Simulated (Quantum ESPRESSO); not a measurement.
**Electronic-structure run of Bi$_{2}$Se$_{3}$ (part 1 of 2)**

- system: Bi$_{2}$Se$_{3}$ (R-3m, 5 atoms in the cell)
- method: Kohn-Sham DFT of a periodic cell, r2SCAN, SG15 PBE 1.2, no spin polarisation (Quantum ESPRESSO 7.5)

The structure derives from an entry of the Crystallography Open Database.

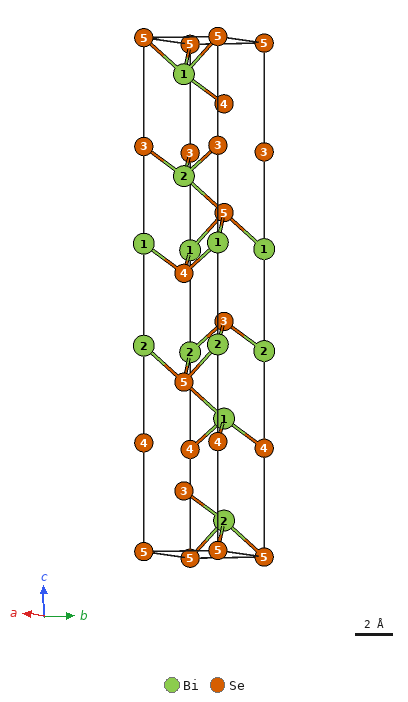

Figure 1. The structure as given in the input (ball-and-stick view of the cell 3 times as large as that of the calculation, set on its symmetry axes, seen at an oblique angle; atoms are numbered from 1 in the order of the input). An atom can appear more than once, as a periodic image. Near neighbours in the periodic cell (some may lie outside the picture): Bi has 6 Se at 2.85 to 3.07 Å; Se has 3 Bi at 2.85 Å; Se has 6 Bi at 3.07 Å.

## Input file
```
&CONTROL
  calculation = 'scf'
  prefix = 'pwscf'
  outdir = './tmp'
  pseudo_dir = './pseudo'
  tprnfor = .true.
  tstress = .true.
  disk_io = 'low'
/
&SYSTEM
  ibrav = 0
  celldm(1) = 8
  nat = 5
  ntyp = 2
  ecutwfc = 70
  nbnd = 33
  input_dft = 'r2scan'
  occupations = 'smearing'
  smearing = 'fd'
  degauss = 0.00367493
  nosym = .true.
/
&ELECTRONS
  conv_thr = 1d-08
  electron_maxstep = 120
  mixing_beta = 0.5
/
ATOMIC_SPECIES
Bi   208.9804 Bi_ONCV_PBE-1.2.upf
Se    78.9710 Se_ONCV_PBE-1.2.upf
CELL_PARAMETERS alat
  0.4893209583953   0.2825095870434   2.2547582210248
 -0.4893209583953   0.2825095870434   2.2547582210248
  0.0000000000000  -0.5650191741105   2.2547582210248
ATOMIC_POSITIONS crystal
Bi     0.5992000000    0.5992000000    0.5992000000
Bi     0.4008000000    0.4008000000    0.4008000000
Se     0.7883000000    0.7883000000    0.7883000000
Se     0.2117000000    0.2117000000    0.2117000000
Se     0.0000000000    0.0000000000    0.0000000000
K_POINTS automatic
4 4 4 0 0 0
```

## File bands.in
```
&CONTROL
  calculation = 'bands'
  prefix = 'pwscf'
  outdir = './tmp'
  pseudo_dir = './pseudo'
  disk_io = 'low'
  verbosity = 'high'
/
&SYSTEM
  ibrav = 0
  celldm(1) = 8
  nat = 5
  ntyp = 2
  ecutwfc = 70
  nbnd = 33
  input_dft = 'r2scan'
  occupations = 'smearing'
  smearing = 'fd'
  degauss = 0.00367493
  nosym = .true.
/
&ELECTRONS
  conv_thr = 1d-08
  electron_maxstep = 120
  mixing_beta = 0.5
  diago_full_acc = .true.
  startingwfc = 'random'
/
ATOMIC_SPECIES
Bi   208.9804 Bi_ONCV_PBE-1.2.upf
Se    78.9710 Se_ONCV_PBE-1.2.upf
CELL_PARAMETERS alat
  0.4893209583953   0.2825095870434   2.2547582210248
 -0.4893209583953   0.2825095870434   2.2547582210248
  0.0000000000000  -0.5650191741105   2.2547582210248
ATOMIC_POSITIONS crystal
Bi     0.5992000000    0.5992000000    0.5992000000
Bi     0.4008000000    0.4008000000    0.4008000000
Se     0.7883000000    0.7883000000    0.7883000000
Se     0.2117000000    0.2117000000    0.2117000000
Se     0.0000000000    0.0000000000    0.0000000000
K_POINTS crystal
60
 0.0000000000  0.0000000000  0.0000000000 1
 0.0555555556  0.0000000000  0.0000000000 1
 0.1111111111  0.0000000000  0.0000000000 1
 0.1666666667  0.0000000000  0.0000000000 1
 0.2222222222  0.0000000000  0.0000000000 1
 0.2777777778  0.0000000000  0.0000000000 1
 0.3333333333  0.0000000000  0.0000000000 1
 0.3888888889  0.0000000000  0.0000000000 1
 0.4444444444  0.0000000000  0.0000000000 1
 0.5000000000  0.0000000000  0.0000000000 1
 0.5000000000  0.0354265065 -0.0354265065 1
 0.5000000000  0.0708530130 -0.0708530130 1
 0.5000000000  0.1062795195 -0.1062795195 1
 0.5000000000  0.1417060260 -0.1417060260 1
 0.5000000000  0.1771325325 -0.1771325325 1
 0.8228674675  0.5000000000  0.1771325325 1
 0.7905807207  0.5000000000  0.2094192793 1
 0.7582939740  0.5000000000  0.2417060260 1
 0.7260072272  0.5000000000  0.2739927728 1
 0.6937204805  0.5000000000  0.3062795195 1
 0.6614337337  0.5000000000  0.3385662663 1
 0.6291469870  0.5000000000  0.3708530130 1
 0.5968602402  0.5000000000  0.4031397598 1
 0.5645734935  0.5000000000  0.4354265065 1
 0.5322867467  0.5000000000  0.4677132533 1
 0.5000000000  0.5000000000  0.5000000000 1
 0.3333333333  0.3333333333  0.3333333333 1
 0.1666666667  0.1666666667  0.1666666667 1
 0.0000000000  0.0000000000  0.0000000000 1
 0.0307787515  0.0000000000 -0.0307787515 1
 0.0615575030  0.0000000000 -0.0615575030 1
 0.0923362544  0.0000000000 -0.0923362544 1
 0.1231150059  0.0000000000 -0.1231150059 1
 0.1538937574  0.0000000000 -0.1538937574 1
 0.1846725089  0.0000000000 -0.1846725089 1
 0.2154512603  0.0000000000 -0.2154512603 1
 0.2462300118  0.0000000000 -0.2462300118 1
 0.2770087633  0.0000000000 -0.2770087633 1
 0.3077875148  0.0000000000 -0.3077875148 1
 0.3385662663  0.0000000000 -0.3385662663 1
 0.6614337337  0.3385662663  0.0000000000 1
 0.6291469870  0.3708530130  0.0000000000 1
 0.5968602402  0.4031397598  0.0000000000 1
 0.5645734935  0.4354265065  0.0000000000 1
 0.5322867467  0.4677132533  0.0000000000 1
 0.5000000000  0.5000000000  0.0000000000 1
 0.6614337337  0.6614337337  0.1771325325 1
 0.6452903604  0.6452903604  0.2094192793 1
 0.6291469870  0.6291469870  0.2417060260 1
 0.6130036136  0.6130036136  0.2739927728 1
 0.5968602402  0.5968602402  0.3062795195 1
 0.5807168669  0.5807168669  0.3385662663 1
 0.5645734935  0.5645734935  0.3708530130 1
 0.5484301201  0.5484301201  0.4031397598 1
 0.5322867467  0.5322867467  0.4354265065 1
 0.5161433734  0.5161433734  0.4677132533 1
 0.5000000000  0.5000000000  0.5000000000 1
 0.5000000000  0.0000000000  0.0000000000 1
 0.6614337337  0.1692831331  0.1692831331 1
 0.8228674675  0.3385662663  0.3385662663 1
```

Run on 2 threads of AMD EPYC (Zen 5), 32 GiB of memory available, shared host.

Run as:
```bash
OMP_NUM_THREADS=1 mpirun -n 2 pw.x -nk 2 -in pw.in > pw.out
OMP_NUM_THREADS=1 mpirun -n 2 pw.x -nk 2 -in bands.in > bands.out
```

## What the program printed
```
This program is part of the open-source Quantum ESPRESSO suite
     for quantum simulation of materials; please cite
         "P. Giannozzi et al., J. Phys.:Condens. Matter 21 395502 (2009);
         "P. Giannozzi et al., J. Phys.:Condens. Matter 29 465901 (2017);
         "P. Giannozzi et al., J. Chem. Phys. 152 154105 (2020);
          URL
     in publications or presentations arising from this work. More details at

     IMPORTANT: XC functional enforced from input :
     Exchange-correlation= R2SCAN
                           (   0   0   0   0   0 497 498)
     Any further DFT definition will be discarded
     Please, verify this is what you really want

     K-points division:     npool     =       2
     Subspace diagonalization in iterative solution of the eigenvalue problem:
     a serial algorithm will be used

     G-vector sticks info
     --------------------
     sticks:   dense  smooth     PW     G-vecs:    dense   smooth      PW
     Sum        3169    3169    935                75733    75733   12113

     Using Slab Decomposition

     bravais-lattice index     =            0
     lattice parameter (alat)  =       8.0000  a.u.
     unit-cell volume          =     957.5208 (a.u.)^3
     number of atoms/cell      =            5
     number of atomic types    =            2
     number of electrons       =        48.00
     number of Kohn-Sham states=           33
     kinetic-energy cutoff     =      70.0000  Ry
     charge density cutoff     =     280.0000  Ry
     scf convergence threshold =      1.0E-08
     mixing beta               =       0.5000
     number of iterations used =            8  plain     mixing
     Exchange-correlation= R2SCAN
                           (   0   0   0   0   0 497 498)

     celldm(1)=   8.000000  celldm(2)=   0.000000  celldm(3)=   0.000000
     celldm(4)=   0.000000  celldm(5)=   0.000000  celldm(6)=   0.000000

     crystal axes: (cart. coord. in units of alat)
               a(1) = (   0.489321   0.282510   2.254758 )
               a(2) = (  -0.489321   0.282510   2.254758 )
               a(3) = (   0.000000  -0.565019   2.254758 )

     reciprocal axes: (cart. coord. in units 2 pi/alat)
               b(1) = (  1.021824  0.589950  0.147836 )
               b(2) = ( -1.021824  0.589950  0.147836 )
               b(3) = ( -0.000000 -1.179901  0.147836 )

     PseudoPot. # 1 for Bi read from file:
     Bi_ONCV_PBE-1.2.upf
     Pseudo is Norm-conserving, Zval = 15.0
     Generated using ONCVPSP code by D. R. Hamann
     Using radial grid of  602 points,  8 beta functions with:
                l(1) =   0
                l(2) =   0
                l(3) =   1
                l(4) =   1
                l(5) =   2
                l(6) =   2
                l(7) =   3
                l(8) =   3

     PseudoPot. # 2 for Se read from file:
     Se_ONCV_PBE-1.2.upf
     Pseudo is Norm-conserving, Zval =  6.0
     Generated using ONCVPSP code by D. R. Hamann
     Using radial grid of  602 points,  6 beta functions with:
                l(1) =   0
                l(2) =   0
                l(3) =   1
                l(4) =   1
                l(5) =   2
                l(6) =   2

     atomic species   valence    mass     pseudopotential
     Bi               15.00   208.98040     Bi( 1.00)
     Se                6.00    78.97100     Se( 1.00)

     No symmetry found

   Cartesian axes

     site n.     atom                  positions (alat units)
         1        Bi     tau(   1) = (   0.0000000  -0.0000000   4.0531534  )
         2        Bi     tau(   2) = (   0.0000000  -0.0000000   2.7111213  )
         3        Se     tau(   3) = (   0.0000000  -0.0000000   5.3322777  )
         4        Se     tau(   4) = (  -0.0000000  -0.0000000   1.4319969  )
         5        Se     tau(   5) = (   0.0000000   0.0000000   0.0000000  )

     number of k points=    36  Fermi-Dirac smearing, width (Ry)=  0.0037
                       cart. coord. in units 2pi/alat
        k(    1) = (   0.0000000   0.0000000   0.0000000), wk =   0.0312500
        k(    2) = (  -0.0000000  -0.2949752   0.0369589), wk =   0.0625000
        k(    3) = (   0.0000000   0.5899505  -0.0739178), wk =   0.0312500
        k(    4) = (  -0.2554561   0.1474876   0.0369589), wk =   0.0625000
        k(    5) = (  -0.2554561  -0.1474876   0.0739178), wk =   0.0625000
        k(    6) = (  -0.2554561   0.7374381  -0.0369589), wk =   0.0625000
        k(    7) = (  -0.2554561   0.4424629   0.0000000), wk =   0.0625000
        k(    8) = (   0.5109121  -0.2949752  -0.0739178), wk =   0.0312500
        k(    9) = (   0.5109121  -0.5899505  -0.0369589), wk =   0.0625000
        k(   10) = (   0.5109121   0.2949752  -0.1478355), wk =   0.0312500
        k(   11) = (   0.2554561   0.1474876   0.0369589), wk =   0.0625000
        k(   12) = (   0.2554561  -0.1474876   0.0739178), wk =   0.0625000
        k(   13) = (   0.2554561   0.7374381  -0.0369589), wk =   0.0625000
        k(   14) = (   0.2554561   0.4424629   0.0000000), wk =   0.0625000
        k(   15) = (   0.0000000   0.2949752   0.0739178), wk =   0.0625000
        k(   16) = (  -0.0000000   0.0000000   0.1108766), wk =   0.0625000
        k(   17) = (   0.0000000   0.8849257   0.0000000), wk =   0.0625000
        k(   18) = (   0.0000000   0.5899505   0.0369589), wk =   0.0625000
        k(   19) = (   0.7663682  -0.1474876  -0.0369589), wk =   0.0625000
        k(   20) = (   0.7663682  -0.4424629  -0.0000000), wk =   0.0625000
        k(   21) = (   0.7663682   0.4424629  -0.1108766), wk =   0.0625000
        k(   22) = (   0.7663682   0.1474876  -0.0739178), wk =   0.0625000
        k(   23) = (   0.5109121   0.0000000   0.0000000), wk =   0.0625000
        k(   24) = (   0.5109121  -0.2949752   0.0369589), wk =   0.0625000
        k(   25) = (   0.5109121   0.5899505  -0.0739178), wk =   0.0625000
        k(   26) = (   0.5109121   0.2949752  -0.0369589), wk =   0.0625000
        k(   27) = (  -0.5109121  -0.2949752  -0.0739178), wk =   0.0312500
        k(   28) = (  -0.5109121  -0.5899505  -0.0369589), wk =   0.0625000
        k(   29) = (  -0.5109121   0.2949752  -0.1478355), wk =   0.0312500
        k(   30) = (  -0.7663682  -0.1474876  -0.0369589), wk =   0.0625000
        k(   31) = (  -0.7663682  -0.4424629  -0.0000000), wk =   0.0625000
        k(   32) = (  -0.7663682   0.4424629  -0.1108766), wk =   0.0625000
        k(   33) = (  -0.7663682   0.1474876  -0.0739178), wk =   0.0625000
        k(   34) = (   0.0000000  -0.5899505  -0.1478355), wk =   0.0312500
        k(   35) = (  -0.0000000  -0.8849257  -0.1108766), wk =   0.0625000
        k(   36) = (   0.0000000   0.0000000  -0.2217533), wk =   0.0312500

     Dense  grid:    75733 G-vectors     FFT dimensions: ( 100, 100, 100)

     WARNING: libxc functional with ID  497 depends
      on external parameters: check the user_guide of
      QE if you need to modify them or to check their
      default values.

     WARNING: libxc functional with ID  498 depends
      on external parameters: check the user_guide of
      QE if you need to modify them or to check their
      default values.

     Initial potential from superposition of free atoms

     starting charge      47.7938, renormalised to      48.0000
     Starting wfcs are random

     Self-consistent Calculation

     iteration #  1     ecut=    70.00 Ry     beta= 0.50
     Davidson diagonalization with overlap
     ethr =  1.00E-02,  avg # of iterations =  9.7

     total energy              =    -327.03230325 Ry
     estimated scf accuracy    <      31.05630938 Ry

     iteration #  2     ecut=    70.00 Ry     beta= 0.50
     Davidson diagonalization with overlap
     ethr =  1.00E-02,  avg # of iterations =  1.0

     total energy              =    -326.80113592 Ry
     estimated scf accuracy    <      10.49046554 Ry

     iteration #  3     ecut=    70.00 Ry     beta= 0.50
     Davidson diagonalization with overlap
     ethr =  1.00E-02,  avg # of iterations =  2.6

     total energy              =    -324.54593603 Ry
     estimated scf accuracy    <      23.82147386 Ry

     iteration #  4     ecut=    70.00 Ry     beta= 0.50
     Davidson diagonalization with overlap
     ethr =  1.00E-02,  avg # of iterations =  2.0

     total energy              =    -327.31104397 Ry
     estimated scf accuracy    <       0.38665306 Ry

     iteration #  5     ecut=    70.00 Ry     beta= 0.50
     Davidson diagonalization with overlap
     ethr =  8.06E-04,  avg # of iterations =  2.8

     total energy              =    -327.34515953 Ry
     estimated scf accuracy    <       0.03290940 Ry

     iteration #  6     ecut=    70.00 Ry     beta= 0.50
     Davidson diagonalization with overlap
     ethr =  6.86E-05,  avg # of iterations =  5.3

     total energy              =    -327.34748248 Ry
     estimated scf accuracy    <       0.00389957 Ry

     iteration #  7     ecut=    70.00 Ry     beta= 0.50
     Davidson diagonalization with overlap
     ethr =  8.12E-06,  avg # of iterations =  2.9

     total energy              =    -327.34783146 Ry
     estimated scf accuracy    <       0.00056131 Ry

     iteration #  8     ecut=    70.00 Ry     beta= 0.50
     Davidson diagonalization with overlap
     ethr =  1.17E-06,  avg # of iterations =  3.0

     total energy              =    -327.34788684 Ry
     estimated scf accuracy    <       0.00006284 Ry

     iteration #  9     ecut=    70.00 Ry     beta= 0.50
     Davidson diagonalization with overlap
     ethr =  1.31E-07,  avg # of iterations =  2.0

     total energy              =    -327.34789860 Ry
     estimated scf accuracy    <       0.00006152 Ry

     iteration # 10     ecut=    70.00 Ry     beta= 0.50
     Davidson diagonalization with overlap
     ethr =  1.28E-07,  avg # of iterations =  1.8

     total energy              =    -327.34790776 Ry
     estimated scf accuracy    <       0.00000363 Ry

     iteration # 11     ecut=    70.00 Ry     beta= 0.50
     Davidson diagonalization with overlap
     ethr =  7.57E-09,  avg # of iterations =  2.0

     total energy              =    -327.34790831 Ry
     estimated scf accuracy    <       0.00000028 Ry

     iteration # 12     ecut=    70.00 Ry     beta= 0.50
     Davidson diagonalization with overlap
     ethr =  5.86E-10,  avg # of iterations =  1.7

     total energy              =    -327.34790833 Ry
     estimated scf accuracy    <       0.00000009 Ry

     iteration # 13     ecut=    70.00 Ry     beta= 0.50
     Davidson diagonalization with overlap
     ethr =  1.95E-10,  avg # of iterations =  1.0

     total energy              =    -327.34790833 Ry
     estimated scf accuracy    <       0.00000003 Ry

     iteration # 14     ecut=    70.00 Ry     beta= 0.50
     Davidson diagonalization with overlap
     ethr =  5.38E-11,  avg # of iterations =  1.0

     End of self-consistent calculation

          k = 0.0000 0.0000 0.0000 (  9493 PWs)   bands (ev):

   -14.9591 -14.9591 -14.9563 -14.9563 -14.9341 -14.9312 -14.9259 -14.9259
   -14.9224 -14.9224  -7.1973  -6.4662  -5.4571  -2.1414  -1.3700   5.6702
     5.7244   5.9535   5.9535   5.9729   5.9729   6.7282   6.7282   7.9005
     8.3359   9.3815   9.3815  10.2350  10.7376  10.7376  14.4048  15.4879
    15.5207

          k =-0.0000-0.2950 0.0370 (  9486 PWs)   bands (ev):

   -14.9734 -14.9679 -14.9479 -14.9452 -14.9346 -14.9302 -14.9235 -14.9232
   -14.9199 -14.9197  -6.6162  -5.9850  -5.1440  -2.6273  -2.0280   3.6893
     4.1979   4.6775   4.9490   5.4697   6.0300   6.6680   6.7689   7.3454
     9.3086  10.0055  10.2065  10.8793  11.2125  12.2287  13.0724  14.7375
    15.8172

          k = 0.0000 0.5900-0.0739 (  9470 PWs)   bands (ev):

   -14.9899 -14.9813 -14.9439 -14.9408 -14.9389 -14.9357 -14.9139 -14.9125
   -14.9121 -14.9087  -5.3543  -5.2532  -5.1711  -3.4563  -3.0770   2.3533
     4.3103   4.3827   4.4872   4.7849   4.8220   5.7437   6.6959   7.3405
     8.9515   9.9568  11.1639  11.2668  12.2446  12.4130  12.6069  14.4989
    17.3245

          k =-0.2555 0.1475 0.0370 (  9486 PWs)   bands (ev):
```

Time and hardware: the r2SCAN band structure behind this (5 atoms in its input) took 24 min of wall time on 2 MPI ranks of AMD EPYC 9R45 (Zen 5). The machine was shared, so the time is rough.
